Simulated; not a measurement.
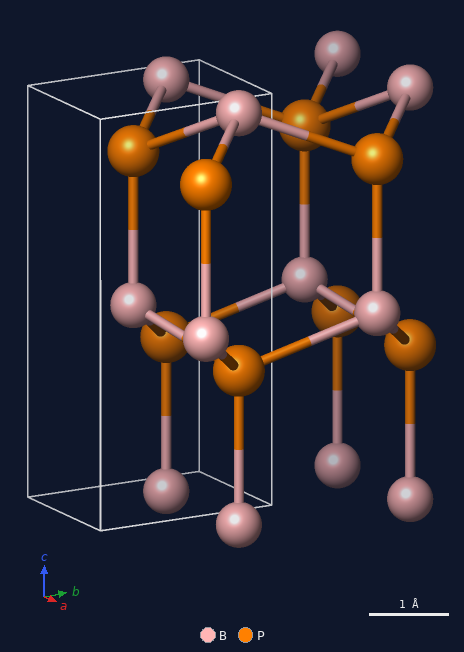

The starting point is crystalline BP (built on the database structure type) at its r2SCAN-relaxed geometry. Style: ball-and-stick. Shown: the cell of the calculation, repeated 2 × 2 × 1 with one cell outlined, slightly off an axis.

Theory: DFT, PBE, plane waves, PAW. (plane-wave cutoff 420 eV; k-point mesh 12 × 12 × 6; occupations fermi dirac; smearing width 0.02 eV; no spin polarisation)

Now this is done to it. All lengths are scaled by −3.7 % (volume −10.7 %). The atoms were relaxed with r2SCAN under that strain, and this is a single point on that geometry.

**Predict the response.**

It costs 92.9 meV per atom. Pressure: 1.2 GPa before, 24.6 GPa after. The principal stresses (compression positive) are 24.9 GPa along c and 24.5 GPa across it. The forces stay under 0.01 eV/Å. The band gap: 1.04 eV before, 0.49 eV after. Among the bonded contacts that change: B–P 1.981 → 1.905 Å, B–P 1.959 → 1.888 Å. The space group stays P6_3mc (No. 186).

The changed structure in the same view:

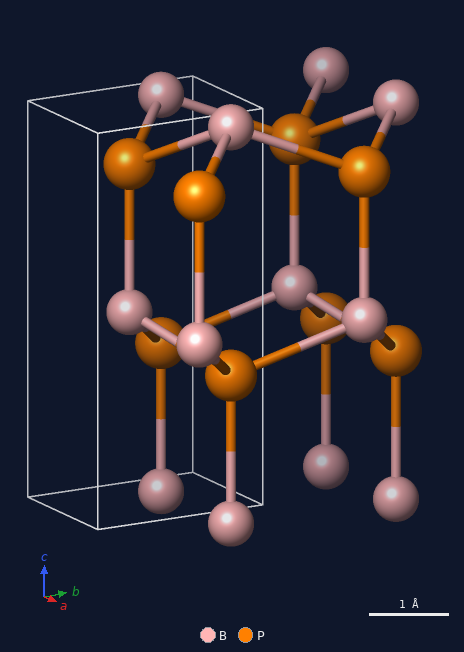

Timing: of two timed runs behind this (PBE single point; inputs of 4 atoms), the shorter took 4 s of wall time and the longer 4.3 s, on 4 threads of Intel Xeon at 2.5 GHz (Skylake/Cascade Lake). The hosts were shared, and the program was a development build.
